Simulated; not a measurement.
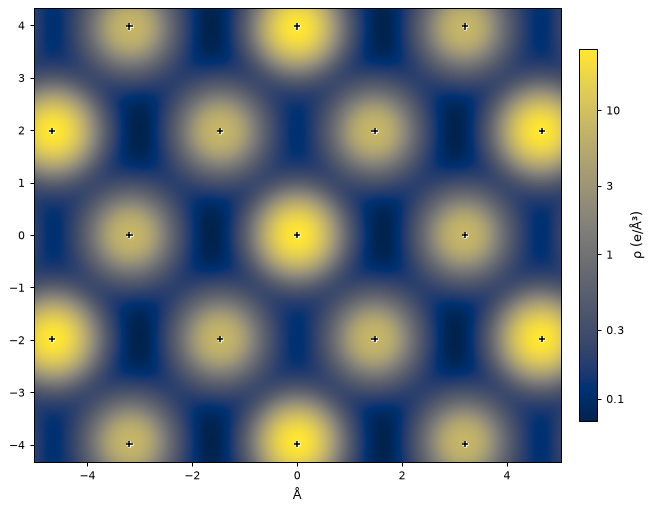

The valence pseudo-density on a plane through atoms (crosses mark nuclei in the plane).

The calculation used DFT PBE, scalar-relativistic, plane waves, PAW.

Candidates:
A. NiSb, a = 3.98 Å, b = 3.98 Å, c = 5.16 Å, α = 90.00°, β = 90.00°, γ = 120.00°. Space group P6₃/mmc; computed without spin polarisation.
B. CdH2O2, a = 2.81 Å, b = 2.81 Å, c = 9.35 Å, α = 90.00°, β = 90.00°, γ = 90.00°. Space group I4/mmm; started from the ThCr2Si2_139 prototype, which need not be the ambient phase.
C. IrO2, a = 4.53 Å, b = 4.53 Å, c = 3.18 Å, α = 90.00°, β = 90.00°, γ = 90.00°. Space group P4₂/mnm; computed without spin polarisation.

### Which system is this?

Candidate B: CdH2O2 on the (110) plane of the conventional cell, which holds Cd and O. Cd–O (2.48 Å): the density is about 0.27 e/Å³ at the midpoint.

Time and hardware: 3 timed runs behind this (PBE cell relaxation) took 41 s to 1.7 min of wall time each, on 1 to 4 threads of Arm Neoverse V1 or Intel Xeon Platinum 8259CL (Skylake/Cascade Lake). Shared hosts; development build.
